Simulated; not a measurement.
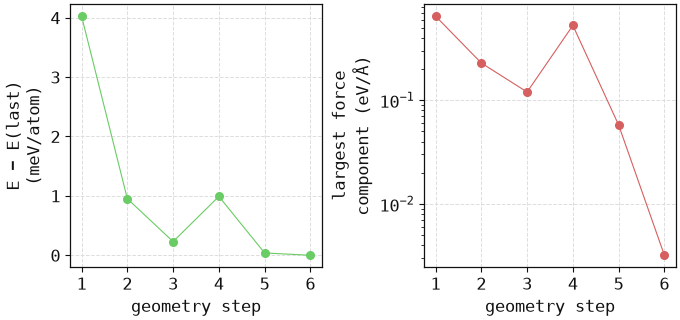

History of a geometry optimisation. The run: SrYSi4N7 (P6_3mc, 26 atoms in the cell), by the program, DFT, PBE, plane-wave PAW, default files, scalar-relativistic; cutoff 420 eV, 5×5×3 k-mesh, Fermi–Dirac smearing of 0.02 eV. Only the atoms move.

The optimisation met its thresholds at geometry 6, counting the start as the first. The energy fell by about 4 meV/atom from the first step to the last. Step 4 went uphill and was rejected by the line search. The largest force component goes from about 0.65 eV/Å at the start to 3 × 10⁻³ eV/Å at the end.

Cost: the run behind this (26 atoms in its input) took 1.8 min of wall time on one thread (processor not recorded). The program was a development build.
